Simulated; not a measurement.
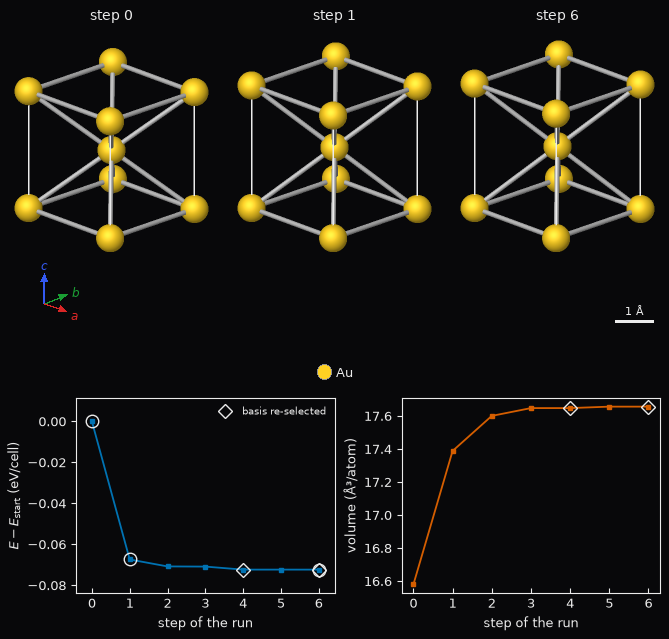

Frames of a relaxation of a crystal of Au (set up in I4/mmm), marked on the history of the run. The picture is a ball-and-stick view of the cell of the calculation, seen from a free direction.

Case: biaxial strain in the a-b plane of -4.0 %; c and atoms relaxed.

These are results of DFT r2SCAN, scalar-relativistic, plane waves, PAW, not measurements. Set-up: plane-wave cutoff 500 eV; k-point mesh 16 × 16 × 16; occupations gaussian; smearing width 0.1 eV; no spin polarisation; cell relaxed at fixed a, b, gamma; force threshold 0.008 eV/Å; at most 40 steps.

> Describe the path.

The atoms keep their places relative to the cell (all moves are under 0.005 Å). The drawn cell changes as follows: a = b unchanged at 3.144 Å, c 3.354 → 3.572 Å (+6.5 %); the volume changes by +6.5 %. Some distances before and after: Au–Au 2.785 → 2.852 Å. The space group stays I4/mmm (No. 139). The energy falls by 72.3 meV per cell of the calculation in 4 accepted moves (6 points after the start). All forces vanish by symmetry, so only the cell relaxes. Pressure: 10.81 GPa at the start and −0.57 GPa at the end. The SCF was repeated twice at an unchanged geometry on a basis and grid sized afresh for the cell, which shifted the energy by 1.5 meV per cell of the calculation at most. Cost: 4.2 min on 1 thread of Arm Neoverse V2, with other jobs on the host, peak memory 0.64 GiB. Energy changes below include the shifts from bases selected anew. From step 0 to 1: volume +4.9 %, energy −67.4 meV per cell of the calculation. From step 1 to 6: volume +1.5 %, energy −4.9 meV per cell of the calculation.
